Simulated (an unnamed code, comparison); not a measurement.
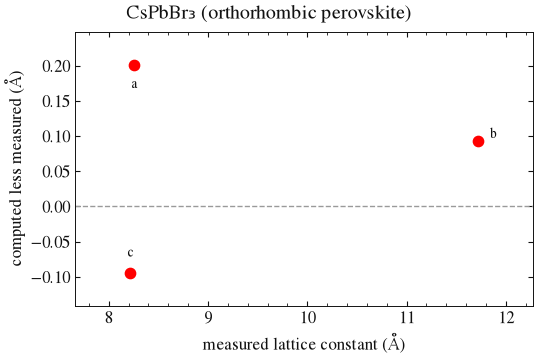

The figure shows the comparison of calculated and measured values of the lattice constant for CsPbBr₃ (orthorhombic perovskite), space group Pnma (No. 62). The deviations are plotted against the measured values.

Method: density functional and related methods for the ideal system with static nuclei, beside a published experiment (unnamed code).

measurement temperature 300 K; method r2SCAN; wave cutoff 500 eV; k mesh 4x4x4.

The measurement: powder X-ray diffraction; powder.

### How well does the calculation follow the measurement?

The mean deviation, computed less measured, is 0.07 Å and the mean absolute deviation 0.13 Å.

### Which value is missed most?

The largest miss is that of a: 8.46 computed against 8.26 Å measured.

Notes kept with the whole set of runs made for this paper; some concern runs or levels that aren't shown here:
- Cells, moduli and phonons were computed without spin-orbit coupling.

Time and hardware: 5 of the runs behind this (unnamed code; inputs of 20 atoms) took 1.8 to 3.2 min of wall time each (median 2.5 min), on 8 threads of Intel Xeon 6975P-C (Granite Rapids) or Intel Xeon at 2.7 GHz. For example: r2SCAN cell relaxation, 3.2 min. The hosts were shared, so the times are rough. The unnamed code was a development build.
